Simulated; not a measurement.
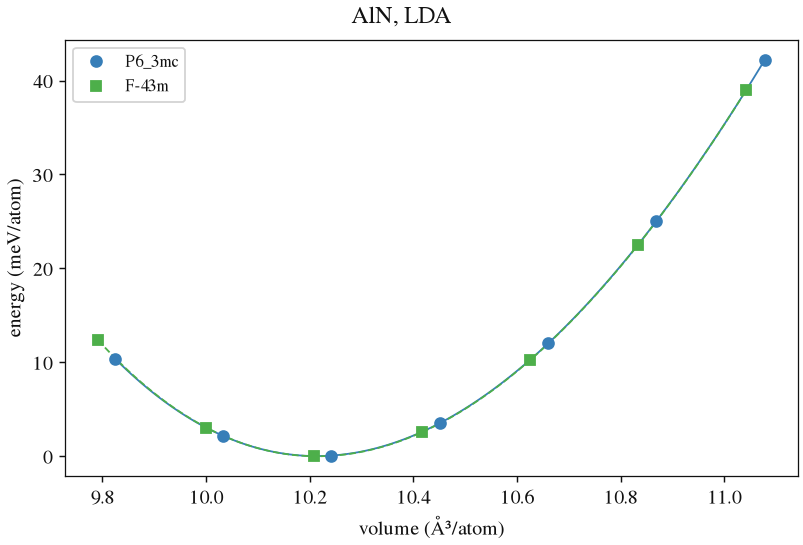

The picture above shows the energy against volume, with one curve for each structure, for AlN. Each energy curve has its own zero, so the curves don't rank the structures.

Method: plane-wave DFT, no spin polarisation; energies at scaled volumes of the given cell, shape and fractions fixed, counted from the fit's minimum, third-order Birch-Murnaghan fit. Level: LDA.

```json
{"setting": "occupations", "value": "Fermi–Dirac"}
{"setting": "smearing width", "value": "0.05 eV"}
```

Settings that differ: P6_3mc: density cutoff 1680 eV, wave cutoff 420 eV, k mesh 10×10×6, potentials built-in PAW; F-43m: density cutoff 6750 eV, wave cutoff 1350 eV, k mesh 10×10×10, potentials JTH-PAW-LDA.

Tabulate the plotted points.

P6_3mc:
```json
{"volume (Å³/atom)": "9.82", "energy (meV/atom)": "10.38"}
{"volume (Å³/atom)": "10.03", "energy (meV/atom)": "2.15"}
{"volume (Å³/atom)": "10.24", "energy (meV/atom)": "0.05"}
{"volume (Å³/atom)": "10.45", "energy (meV/atom)": "3.52"}
{"volume (Å³/atom)": "10.66", "energy (meV/atom)": "12.00"}
{"volume (Å³/atom)": "10.87", "energy (meV/atom)": "25.06"}
{"volume (Å³/atom)": "11.08", "energy (meV/atom)": "42.23"}
```

F-43m:
```json
{"volume (Å³/atom)": "9.79", "energy (meV/atom)": "12.33"}
{"volume (Å³/atom)": "10.00", "energy (meV/atom)": "3.05"}
{"volume (Å³/atom)": "10.21", "energy (meV/atom)": "0.00"}
{"volume (Å³/atom)": "10.42", "energy (meV/atom)": "2.58"}
{"volume (Å³/atom)": "10.63", "energy (meV/atom)": "10.25"}
{"volume (Å³/atom)": "10.83", "energy (meV/atom)": "22.54"}
{"volume (Å³/atom)": "11.04", "energy (meV/atom)": "38.99"}
```

Keep in mind: the atomic fractions, and in a volume scan the shape, are frozen while scaling, which makes layered, chain and framework solids too stiff.

Time and hardware: of two timed runs behind this (LDA equation of state; inputs of 2 to 4 atoms), the shorter took 12 s of wall time and the longer 21 s, on 2 threads of Arm Neoverse V1. The hosts were shared, and the program was a development build.
